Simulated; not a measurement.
System: CsHgBr$_{3}$.

Input file:

```
crystal:
  lattice:
    - [5.9431, 0.0, 0.0]
    - [0.0, 5.9431, 0.0]
    - [0.0, 0.0, 5.9431]
  atoms:
    - { symbol: Cs, position: [0.0, 0.0, 0.0] }
    - { symbol: Hg, position: [0.5, 0.5, 0.5] }
    - { symbol: Br, position: [0.0, 0.5, 0.5] }
    - { symbol: Br, position: [0.5, 0.0, 0.5] }
    - { symbol: Br, position: [0.5, 0.5, 0.0] }
basis:
  ecutwfc: 420
kpoints:
  mp_grid: { grid: [8, 8, 8] }
hamiltonian:
  xc: pbesol
scf:
  occupations: { method: gaussian, width: 0.15 }
output:
  forces: true
  stress: true
  eigenvalues: true
  write_density: true
  write_potential: true
  elf: true
  volumetric_format: npy
```

Command:

```sh
dft run input.yaml --threads 1 --pin off --max-ram 2560MiB --backend cpu --events-out ev --progress --plain --runs-dir out
```

Below, planes, directions and counts refer to the conventional cell (a = 5.94 Å, b = 5.94 Å, c = 5.94 Å, α = 90.00°, β = 90.00°, γ = 90.00°).

Space group Pm-3m; changed on purpose from its base cell (strain +0.030 along x and y, +0.030 along z, atoms carried along); computed pressure about −3 GPa in this cell.

All numbers below come from DFT PBEsol, scalar-relativistic, plane waves, PAW.

Question: Predict the valence pseudo-density and electron localisation function between the atoms.

Answer: Hg–Br (2.97 Å): ρ is about 0.21 e/Å³ halfway; the ELF is about 0.20 at the midpoint.
Cs–Br (4.20 Å): the density is about 0.02 e/Å³ at the midpoint; the ELF is about 0 at the midpoint (no localised pair shows between them).

Question: Does the calculation give a band gap?

Answer: It has no gap at the Fermi level at this level of theory.

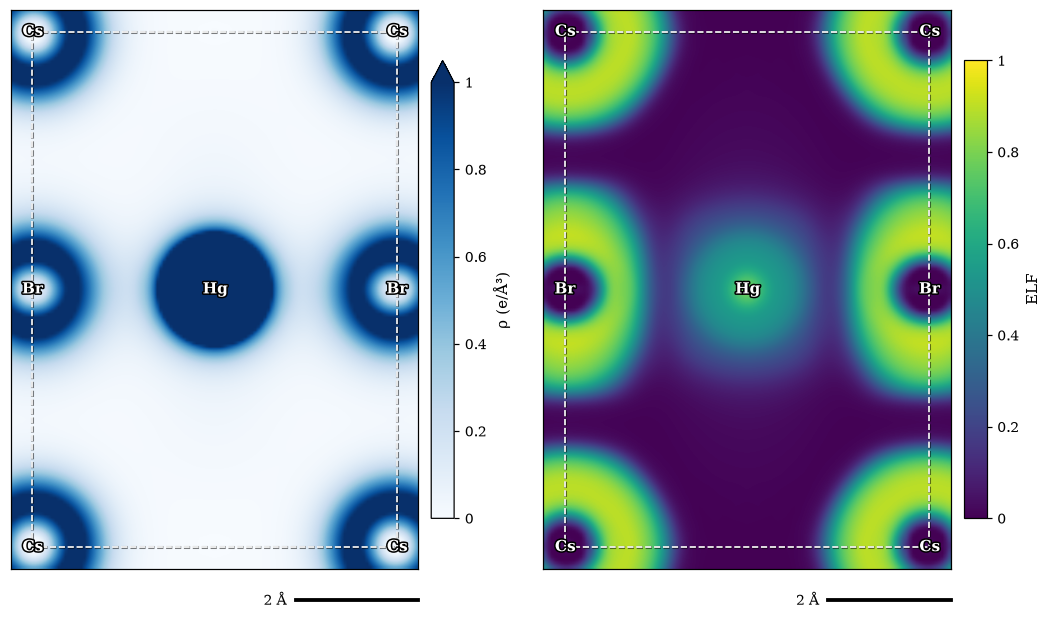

Computed valence pseudo-density and electron localisation function on the (101̄) plane of the conventional cell, in this order. 

In a PAW calculation such maps are meaningful between the atoms, not at the nuclei.

Timing: the PBEsol single point behind this (5 atoms in its input) needed 20 s (wall time) on one thread of Arm Neoverse V1, with a peak memory of 0.49 GiB. The host was shared, so the time is rough. The program was a development build.
